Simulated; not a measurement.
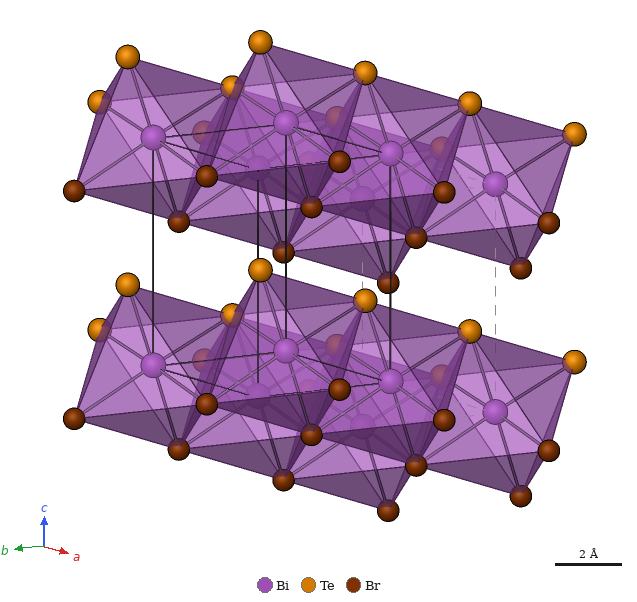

Crystal structure, polyhedral style, seen from a general direction. A block of 2×1×1 cells is shown, with one conventional unit cell in solid outline. A few atoms beyond the faces are included.

BiTeBr, space group P3m1 (No. 156), a = 4.26 Å, b = 4.26 Å, c = 7.35 Å, α = 90.00°, β = 90.00°, γ = 120.00°.

Calculation details: DFT PBE, scalar-relativistic, plane waves, PAW; plane waves up to 420 eV, a 9×9×4 sampling of the Brillouin zone, Gaussian smearing of 0.02 eV, no spin polarisation.

### How large a gap does the method give, if there is one?

A semiconductor at this level, with a gap of 1.49 eV.

### Give the pressure and its sign.

The computed pressure is 0.7 GPa (compressed: it would expand).

Starting structure: a structure listed in the Materials Project. The cell was then strained or its atoms displaced on purpose. An electronic-structure calculation with the program was run on it.

Time and hardware: the run behind this (3 atoms in its input, 3 SCF iterations) needed 9.1 s of wall time on one thread (processor not recorded). The program was a development build.
